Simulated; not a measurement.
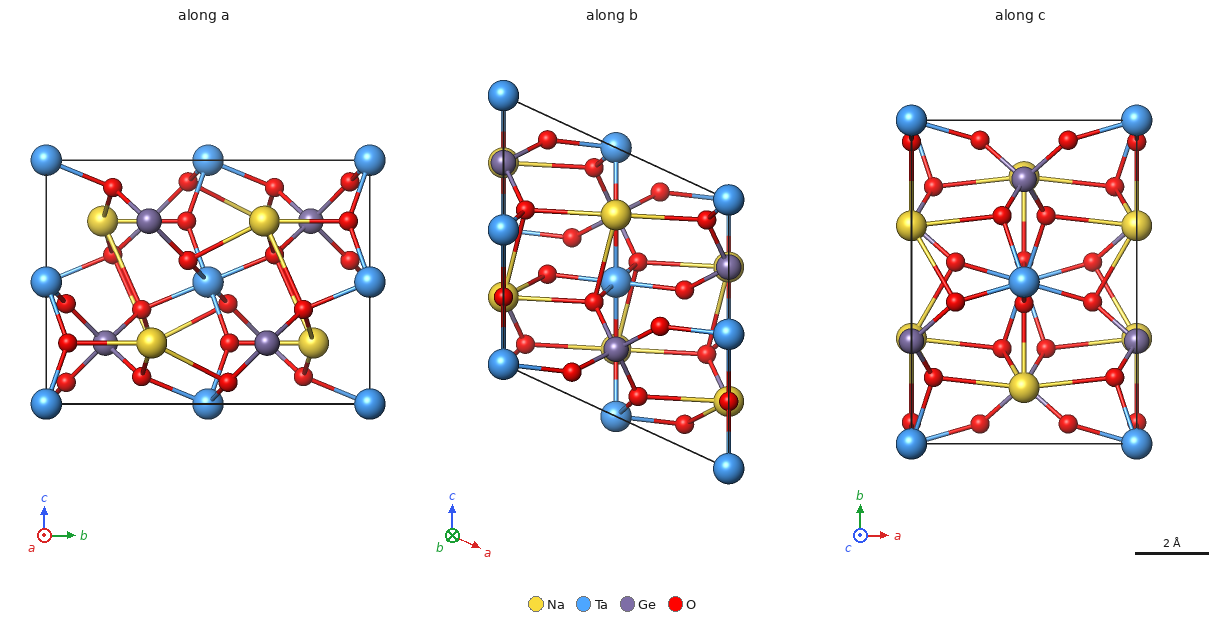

Shown here is a ball-and-stick view of the crystal, taken along the a axis, along the b axis and along the c axis. The outline marks the conventional unit cell.

Cell dimensions are a = 6.832 Å, b = 8.904 Å, c = 7.394 Å, α = 90.00°, β = 114.86°, γ = 90.00°.

A stick is drawn for Ge–O up to 2.20 Å, Na–O up to 3.02 Å, O–Ta up to 2.49 Å (cut-off distances).

The composition is NaTaGeO5.

Which of the Bravais lattices applies?

Base-centred monoclinic.

What is Ge bonded to?

Each Ge has four O in a tetrahedral arrangement at about 1.7 Å. Some metal-metal contacts may not be counted.

How far does the bonding extend?

The bonds build a three-dimensional framework.

Origin: a measured structure from the Crystallography Open Database, scaled to 99.0 % of the listed volume; unrelaxed. The program was used for an electronic-structure calculation on it.

At this level of theory the cell isn't at rest (compressed, at 7 GPa), so its distances can differ from those at equilibrium, the more so the softer the solid.

Cost: the run behind this (16 atoms in its input) needed 3.1 min on one thread (processor not recorded). The program was a development build.
